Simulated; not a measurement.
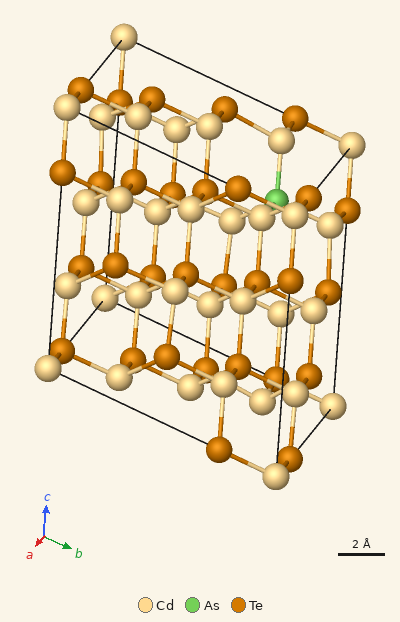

**Figure 1.** The structure as given in the input (ball-and-stick view of the cell of the calculation, seen slightly off an axis). Near neighbours in the crystal (not all of them lie inside the picture): Cd has 1 As at 2.64 to 2.71 Å and 3 Te at 2.87 to 2.96 Å; Cd has 4 Te at 2.87 to 2.89 Å; As has 4 Cd at 2.64 to 2.71 Å; Te has 4 Cd at 2.87 to 2.96 Å.

Geometry relaxation, with input and output: Cd₁₆Te₁₅As (charge −1) (part 1 of 3)

The run: geometry relaxation of Cd₁₆Te₁₅As (defect cell, 32 atoms in the cell, total charge −1). Method and program: DFT PBE, scalar-relativistic, plane waves, PAW, no spin polarisation.

The structure derives from a Materials Project entry. It belongs to a series of runs on one base structure; here: As on a Te site (c), charge -1, atoms relaxed at the host's cell.

The input:
```yaml
crystal:
  lattice:
    - [-6.6192623122, -6.6192623122, 6.6192623122]
    - [6.6192623122, -6.6192623122, -6.6192623122]
    - [6.6192623122, 6.6192623122, 6.6192623122]
  atoms:
    - { symbol: Cd, position: [0.2528776305, 0.754525195, -0.0163261531] }
    - { symbol: Cd, position: [0.0017731191, 0.7507817463, 0.250929795] }
    - { symbol: Cd, position: [0.4983309266, 0.498909166, -0.0012722786] }
    - { symbol: Cd, position: [0.2505534294, 0.5021869593, 0.2501859922] }
    - { symbol: Cd, position: [0.0174207347, 0.5185662697, 0.5150429439] }
    - { symbol: Cd, position: [0.7508553539, 0.7508537975, 0.502074296] }
    - { symbol: Cd, position: [0.4771276124, 0.7447059156, 0.7447679447] }
    - { symbol: Cd, position: [-0.0012126987, -0.0006724066, -0.0007542094] }
    - { symbol: Cd, position: [0.7489373662, 0.2491326732, 0.0006978781] }
    - { symbol: Cd, position: [0.5019272252, 0.2508995966, 0.2505496334] }
    - { symbol: Cd, position: [0.2503662772, 0.2502791103, 0.5017067311] }
    - { symbol: Cd, position: [0.00204404, 0.2520524034, 0.7505170796] }
    - { symbol: Cd, position: [0.7518868151, 0.5027100463, 0.7508567471] }
    - { symbol: Cd, position: [0.7502667124, 0.0022474315, 0.2502009045] }
    - { symbol: Cd, position: [0.4985467537, -0.0009658556, 0.4998857936] }
    - { symbol: Cd, position: [0.2497877867, -0.0131012737, 0.7553785223] }
    - { symbol: As, position: [0.2529291108, 0.7533034894, 0.7528473198] }
    - { symbol: Te, position: [0.0036808727, 0.7513941164, 0.0007282819] }
    - { symbol: Te, position: [0.5005654966, 0.5025857403, 0.7503873807] }
    - { symbol: Te, position: [0.2506323672, 0.5044960256, 7.69414e-05] }
    - { symbol: Te, position: [-8.8156e-06, 0.5001907777, 0.2517661789] }
    - { symbol: Te, position: [0.7500358009, 0.7505117613, 0.2502637412] }
    - { symbol: Te, position: [0.4998871455, 0.7504301637, 0.5031445095] }
    - { symbol: Te, position: [0.0024317383, 0.001340321, 0.7509694136] }
    - { symbol: Te, position: [0.7502700533, 0.2506972309, 0.7503108154] }
    - { symbol: Te, position: [0.4971249774, 0.2471742373, -0.0023316686] }
    - { symbol: Te, position: [0.2504122805, 0.2508651249, 0.2506009058] }
    - { symbol: Te, position: [0.0010637168, 0.2541430209, 0.5007148201] }
    - { symbol: Te, position: [0.7541425767, 0.5014550014, 0.5010401758] }
    - { symbol: Te, position: [0.746219395, -0.0031944174, -0.0030203419] }
    - { symbol: Te, position: [0.4983105439, -0.001290614, 0.2487410288] }
    - { symbol: Te, position: [0.2501054813, -7.08243e-05, 0.503817078] }
  host:
    lattice:
      - [0.0, 3.3096311561, 3.3096311561]
      - [3.3096311561, 0.0, 3.3096311561]
      - [3.3096311561, 3.3096311561, 0.0]
    atoms:
      - { symbol: Cd, position: [0.0, 0.0, 0.0] }
      - { symbol: Te, position: [0.75, 0.75, 0.75] }
total_charge: -1
basis:
  ecutwfc: 420
  xc_grid: 2
kpoints:
  mp_grid: { grid: [2, 2, 2], shift: [0.5, 0.5, 0.5] }
hamiltonian:
  xc: pbe
scf:
  occupations: { method: gaussian, width: 0.01 }
output:
  forces: true
  stress: false
  eigenvalues: true
  charged_corrections:
    defect_position: [0.25, 0.75, 0.75]
    epsilon: [[12.6022, 0.0, 0.0], [0.0, 12.6022, 0.0], [0.0, 0.0, 12.6022]]
  write_density: true
  write_potential: true
  elf: true
  volumetric_format: npy
relax:
  adjacent_minimum: "off"
  f_tol: 0.025
  max_steps: 45
```

Machine: 4 threads of Intel Xeon @ 2.70GHz, 189 GiB of memory available, shared host.

Run as:
```bash
dft run input.yaml --threads 4 --pin off --max-ram 8192MiB --backend cpu --events-out ev --progress --plain --runs-dir out
```

The program's output:
```
Engine: dft, x86_64-unknown-linux-gnu
Pseudopotentials: kind: paw
Pseudopotential: Cd, paw, valence charge 20, recommended cutoff 420 eV (normal), Cd.paw
Pseudopotential: As, paw, valence charge 15, recommended cutoff 420 eV (normal), As.paw
Pseudopotential: Te, paw, valence charge 16, recommended cutoff 420 eV (normal), Te.paw
Functional definition: PBE
  parameter kappa = 0.804
  parameter beta = 0.06672455060314922
  exchange = pbe_x(kappa = kappa, mu = beta*pi^2/3)
  correlation = pbe_c(beta = beta)
Crystal: 32 atoms, lattice volume = 1160.082 Å³
Basis set: ecut = 420 eV, 22663 PW (Γ), exchange–correlation on 160×160×160 points (8 copies of the dense FFT grid, shifted against one another)
Bands: 346, of which v1, the nominal top of the filled ones, is band 288 counted from 1 (287 counted from 0)
Symmetry: 1 space group operations
Space group: P1 (ITA 1), of the structure as read, at distance tolerance 1.1e-4 Å
k-points: 4 of 8 (time reversal used)
Non-local potential: Cd, projectors of the file, l = 0: 3, l = 1: 2, l = 2: 2, l = 3: 1
Non-local potential: As, projectors of the file, l = 0: 2, l = 1: 2, l = 2: 3, l = 3: 1
Non-local potential: Te, projectors of the file, l = 0: 2, l = 1: 2, l = 2: 2, l = 3: 2
PAW form: soft (Blöchl's): semilocal exchange-correlation on the pseudo side does not see the compensation charge
PAW one-centre angular grid: Cd, 590 points (default); XC on 64 Gauss nodes
PAW one-centre angular grid: As, 590 points (default); XC on 64 Gauss nodes
PAW one-centre angular grid: Te, 590 points (default); XC on 64 Gauss nodes
Initial density: superposition of atomic densities (neutral atoms scaled as one to the charged cell's electrons: chi_scale 0, normalization atom), corrected by the library's trained network
Initial wavefunctions: pseudopotential atomic-orbital guess
Functional: x = pbe(κ = 0.804, μ = 0.2195149727645171), c = pbe(β = 0.06672455060314922)
SCF iter   1: F=—  HF=-241633.852542 eV  |F-HF|=—  |Δ(HF+E_count)|=         —  Δρ=7.41e-3  dr2=6.64e-1  ethr=1.77e-3  ⟨swp⟩=6.2  Hψ=5023  notcnv=0  defer=73
preconditioner: auto → Resta (q_TF=auto, 2.428 Å⁻¹)  ε∞=4.0  [insulator: Δε(μ)=1.957 eV  Ē_g=10.729 eV  σ=0.010 eV  W_gap=1.00  n_scr=320 (ndim 8)  ℏωp=18.5 eV  f_vac=0.208  D(μ)=0.00/eV (n_scr^D=0)  ε∞_Penn≈4.0]
SCF iter   2: F=—  HF=-241633.622320 eV  |F-HF|=—  |Δ(HF+E_count)|=   2.30e-1  Δρ=1.82e-3  dr2=7.59e-2  ethr=1.15e-4  ⟨swp⟩=2.0  Hψ=2147  notcnv=0  defer=213
SCF iter   3: F=—  HF=-241633.599675 eV  |F-HF|=—  |Δ(HF+E_count)|=   2.26e-2  Δρ=6.73e-4  dr2=1.21e-2  ethr=1.32e-5  ⟨swp⟩=3.0  Hψ=1785  notcnv=0  defer=213
SCF iter   4: F=—  HF=-241633.598495 eV  |F-HF|=—  |Δ(HF+E_count)|=   1.18e-3  Δρ=2.07e-4  dr2=9.05e-4  ethr=2.10e-6  ⟨swp⟩=2.0  Hψ=1766  notcnv=0  defer=213
SCF iter   5: F=—  HF=-241633.599130 eV  |F-HF|=—  |Δ(HF+E_count)|=   6.35e-4  Δρ=8.28e-5  dr2=1.45e-4  ethr=1.57e-7  ⟨swp⟩=2.0  Hψ=2051  notcnv=0  defer=213
SCF iter   6: F=—  HF=-241633.599417 eV  |F-HF|=—  |Δ(HF+E_count)|=   2.87e-4  Δρ=2.16e-5  dr2=7.56e-6  ethr=2.52e-8  ⟨swp⟩=2.0  Hψ=1767  notcnv=0  defer=213
SCF iter   7: F=-241633.599440 eV  HF=-241633.599441 eV  |F-HF|=1.95e-6  |Δ(HF+E_count)|=   2.43e-5  Δρ=1.01e-5  dr2=1.78e-6  ethr=1.31e-9  ⟨swp⟩=18.8  Hψ=16005  notcnv=0
SCF 1 converged in 7 iterations: F = -241633.599440 eV  dr2 = 1.78e-6
  greatest PAW one-centre occupation: 1.000 electrons in one spin orbital (limit 2), on the Cd atom at site 6 (counted from 0), in its partial waves of l = 0
relax step   1: F+E_penalty+E_count = -241633.59943952 eV  Δ(F+E_penalty+E_count) = +0.000e0 eV  max|allowed force component| = 3.521e-1 eV/Å  Δτ_max = 0.0000 Å  (7 SCF iters, dr2 threshold 1.56e-5 eV, accepted)
Initial density: handed on by an earlier stage of this run
Initial wavefunctions: those handed on with the density
iter 1 solved again at ethr=5.04e-6 eV; its pass at ethr=3.10e-3 eV (dr2=2.90e-2 eV) is discarded
SCF iter   1: F=—  HF=-241633.642537 eV  |F-HF|=—  |Δ(HF+E_count)|=         —  Δρ=1.72e-3  dr2=2.85e-2  ethr=5.04e-6  ⟨swp⟩=2.5  Hψ=5553  notcnv=0  defer=211
preconditioner: auto → Resta (q_TF=auto, 2.428 Å⁻¹)  ε∞=3.9  [insulator: Δε(μ)=2.015 eV  Ē_g=10.868 eV  σ=0.010 eV  W_gap=1.00  n_scr=320 (ndim 8)  ℏωp=18.5 eV  f_vac=0.203  D(μ)=0.00/eV (n_scr^D=0)  ε∞_Penn≈3.9]
SCF iter   2: F=—  HF=-241633.637110 eV  |F-HF|=—  |Δ(HF+E_count)|=   5.43e-3  Δρ=8.97e-4  dr2=6.93e-3  ethr=4.95e-6  ⟨swp⟩=3.0  Hψ=1782  notcnv=0  defer=211
SCF iter   3: F=—  HF=-241633.636599 eV  |F-HF|=—  |Δ(HF+E_count)|=   5.11e-4  Δρ=1.67e-4  dr2=5.32e-4  ethr=1.20e-6  ⟨swp⟩=2.0  Hψ=1786  notcnv=0  defer=211
SCF iter   4: F=—  HF=-241633.636660 eV  |F-HF|=—  |Δ(HF+E_count)|=   6.10e-5  Δρ=6.15e-5  dr2=6.24e-5  ethr=9.23e-8  ⟨swp⟩=2.0  Hψ=2115  notcnv=0  defer=211
SCF iter   5: F=—  HF=-241633.636675 eV  |F-HF|=—  |Δ(HF+E_count)|=   1.50e-5  Δρ=2.36e-5  dr2=8.24e-6  ethr=1.08e-8  ⟨swp⟩=2.0  Hψ=2275  notcnv=0  defer=211
SCF iter   6: F=-241633.636683 eV  HF=-241633.636682 eV  |F-HF|=7.82e-7  |Δ(HF+E_count)|=   7.18e-6  Δρ=8.40e-6  dr2=1.40e-6  ethr=1.35e-9  ⟨swp⟩=18.0  Hψ=15022  notcnv=0
SCF 2 converged in 6 iterations: F = -241633.636683 eV  dr2 = 1.40e-6
  greatest PAW one-centre occupation: 1.000 electrons in one spin orbital (limit 2), on the Cd atom at site 4 (counted from 0), in its partial waves of l = 0
relax step   2: F+E_penalty+E_count = -241633.63668299 eV  Δ(F+E_penalty+E_count) = -3.724e-2 eV  max|allowed force component| = 1.386e-1 eV/Å  Δτ_max = 0.0958 Å  (6 SCF iters, dr2 threshold 7.75e-6 eV, accepted)
SCF iter   1: F=—  HF=-241633.649306 eV  |F-HF|=—  |Δ(HF+E_count)|=         —  Δρ=6.57e-4  dr2=4.05e-3  ethr=7.31e-6  ⟨swp⟩=6.5  Hψ=3674  notcnv=0  defer=213
preconditioner: auto → Resta (q_TF=auto, 2.428 Å⁻¹)  ε∞=3.9  [insulator: Δε(μ)=2.019 eV  Ē_g=10.871 eV  σ=0.010 eV  W_gap=1.00  n_scr=320 (ndim 8)  ℏωp=18.5 eV  f_vac=0.203  D(μ)=0.00/eV (n_scr^D=0)  ε∞_Penn≈3.9]
SCF iter   2: F=—  HF=-241633.648340 eV  |F-HF|=—  |Δ(HF+E_count)|=   9.65e-4  Δρ=3.29e-4  dr2=9.15e-4  ethr=7.03e-7  ⟨swp⟩=2.0  Hψ=2416  notcnv=0  defer=213
SCF iter   3: F=—  HF=-241633.648574 eV  |F-HF|=—  |Δ(HF+E_count)|=   2.34e-4  Δρ=6.70e-5  dr2=6.47e-5  ethr=1.59e-7  ⟨swp⟩=2.0  Hψ=1967  notcnv=0  defer=213
SCF iter   4: F=—  HF=-241633.648582 eV  |F-HF|=—  |Δ(HF+E_count)|=   7.17e-6  Δρ=1.88e-5  dr2=5.56e-6  ethr=1.12e-8  ⟨swp⟩=2.0  Hψ=1983  notcnv=0  defer=213
SCF iter   5: F=-241633.648583 eV  HF=-241633.648583 eV  |F-HF|=9.95e-8  |Δ(HF+E_count)|=   1.66e-6  Δρ=7.33e-6  dr2=9.44e-7  ethr=2.09e-10  ⟨swp⟩=17.0  Hψ=13474  notcnv=0
SCF 3 converged in 5 iterations: F = -241633.648583 eV  dr2 = 9.44e-7
relax step   3: F+E_penalty+E_count = -241633.64858334 eV  Δ(F+E_penalty+E_count) = -1.190e-2 eV  max|allowed force component| = 1.268e-2 eV/Å  Δτ_max = 0.0238 Å  (5 SCF iters, dr2 threshold 1.20e-6 eV, accepted)
iter 1 solved again at ethr=1.64e-10 eV; its pass at ethr=3.10e-3 eV (dr2=9.46e-7 eV) is discarded
SCF iter   1: F=—  HF=-241633.648577 eV  |F-HF|=—  |Δ(HF+E_count)|=         —  Δρ=7.35e-6  dr2=9.46e-7  ethr=1.64e-10  ⟨swp⟩=1.0  Hψ=3840  notcnv=0
preconditioner: auto → Resta (q_TF=auto, 2.428 Å⁻¹)  ε∞=3.9  [insulator: Δε(μ)=2.015 eV  Ē_g=10.870 eV  σ=0.010 eV  W_gap=1.00  n_scr=320 (ndim 8)  ℏωp=18.5 eV  f_vac=0.203  D(μ)=0.00/eV (n_scr^D=0)  ε∞_Penn≈3.9]
SCF iter   2: F=—  HF=-241633.648583 eV  |F-HF|=—  |Δ(HF+E_count)|=   6.45e-6  Δρ=4.15e-6  dr2=3.63e-7  ethr=1.64e-10  ⟨swp⟩=2.0  Hψ=2115  notcnv=0
SCF iter   3: F=—  HF=-241633.648584 eV  |F-HF|=—  |Δ(HF+E_count)|=   2.88e-7  Δρ=2.59e-6  dr2=1.63e-7  ethr=6.30e-11  ⟨swp⟩=2.0  Hψ=1767  notcnv=0
SCF iter   4: F=-241633.648584 eV  HF=-241633.648584 eV  |F-HF|=3.43e-9  |Δ(HF+E_count)|=   2.52e-7  Δρ=6.16e-7  dr2=5.09e-9  ethr=1.74e-11  ⟨swp⟩=9.8  Hψ=8643  notcnv=0
SCF 4 converged in 4 iterations: F = -241633.648584 eV  dr2 = 5.09e-9
relax step   4: F+E_penalty+E_count = -241633.64858396 eV  Δ(F+E_penalty+E_count) = -6.177e-7 eV  max|allowed force component| = 1.271e-2 eV/Å  Δτ_max = 0.0000 Å  (4 SCF iters, accepted)
```

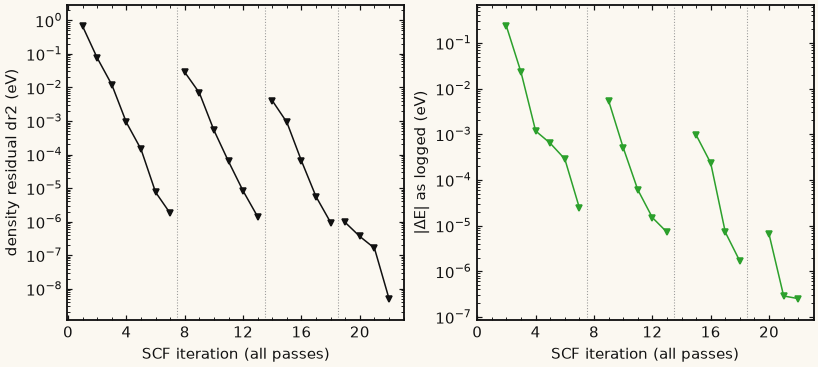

**Figure 2.** Convergence of the self-consistent field: density residual dr2 and size of the energy change against the SCF iteration. The dotted lines part the SCF passes of the relaxation: geometry steps, rejected trials and re-solves on a re-selected basis. The passes take 7, 6, 5 and 4 iterations.

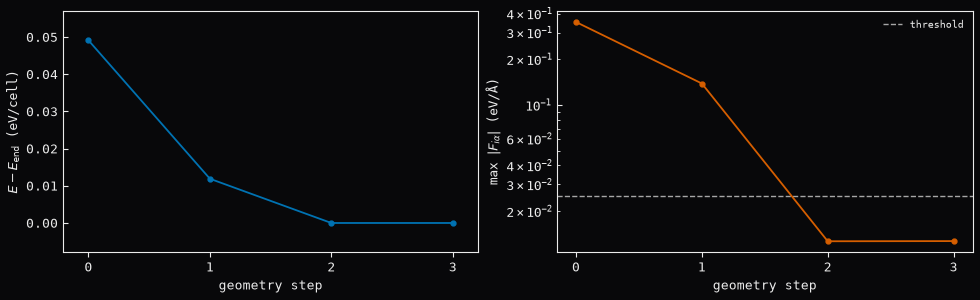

**Figure 3.** Progress of the relaxation, step by step (the first geometry is step 0 here and step 1 in the log).

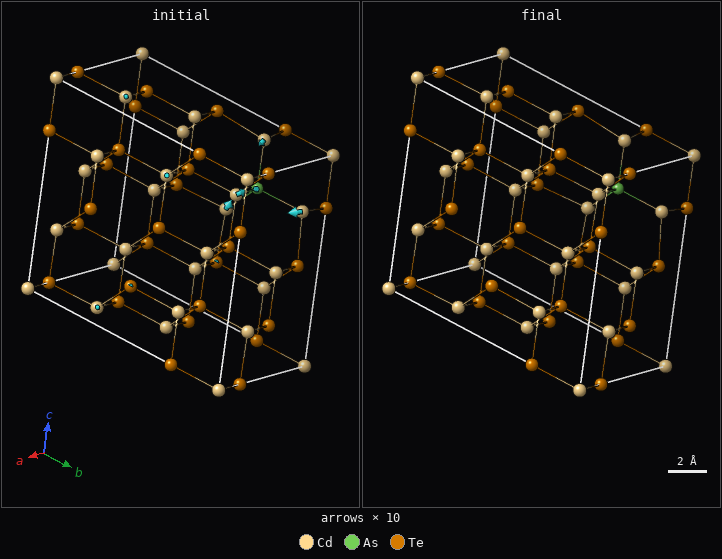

**Figure 4.** Before (left) and after (right) the relaxation, at one scale (ball-and-stick view of the cell of the calculation, seen slightly off an axis). The teal arrows give the displacements, magnified 10 times. The energy falls by 49.1 meV per cell of the calculation in 3 geometry steps. The largest force component goes from 0.35 to 0.013 eV/Å. Cd16 moves most: 0.087 Å. Largest moves by element: Cd 0.087 Å, As 0.030 Å, Te 0.018 Å. The cell stays as it was. Among the contacts that change: Cd5–As17 2.706 → 2.617 Å, Cd16–As17 2.681 → 2.617 Å, Cd16–Te26 2.871 → 2.923 Å, Cd16–Te24 2.880 → 2.923 Å. Among the angles that change: As17–Cd16–Te32 111.2° → 113.8°, Te24–Cd16–Te26 107.3° → 104.7°. (Atoms are counted from 1 in the order of the input.)

```
SCF converged after 4 iterations
Free energy (F): -241633.648584 eV
Harris-Foulkes:  -241633.648584 eV  (|F-HF|=3.43e-9)
Internal energy: -241633.648584 eV  (E = F + TS)
E sigma→0 (E₀):  -241633.648584 eV
Fermi energy:    7.327413 eV
--- Per-component energies (eV) ---
  E_band       = -13075.235171
  E_kinetic    = 10882.034109
  E_local      = -89837.239933  (includes V_loc(G=0)·N_el)
  E_nonlocal   = -4788.269724
  E_hartree    = 44986.636396
  E_xc         = -4768.959512
  E_vxc        = -5183.501188  (∫ρ·V_xc dr)
  E_paw        = -137109.168492  (= ΣΔE_a)
  E_vpaw       = -14121.524444  (= ΣTr[D̂ρ^β])
  E_aug_tail   = -0.002446  (compensation charges beyond the density's cutoff)
  E_ewald      = -60998.678982
  E_smearing   = -0.000000  (= −TS)
  E_closure    = -0.000000  (closes the sum)
  E_deformation_potential = -11.759082  (in the stress; not in F)
  Σ components = -241633.648584   (vs F -241633.648584, Δ=0.00e0)
```

Run time: the PBE relaxation behind this (32 atoms in its input) took 4.5 min of wall time on 4 threads of Intel Xeon at 2.7 GHz. The machine was shared with other jobs. The program was a development build.
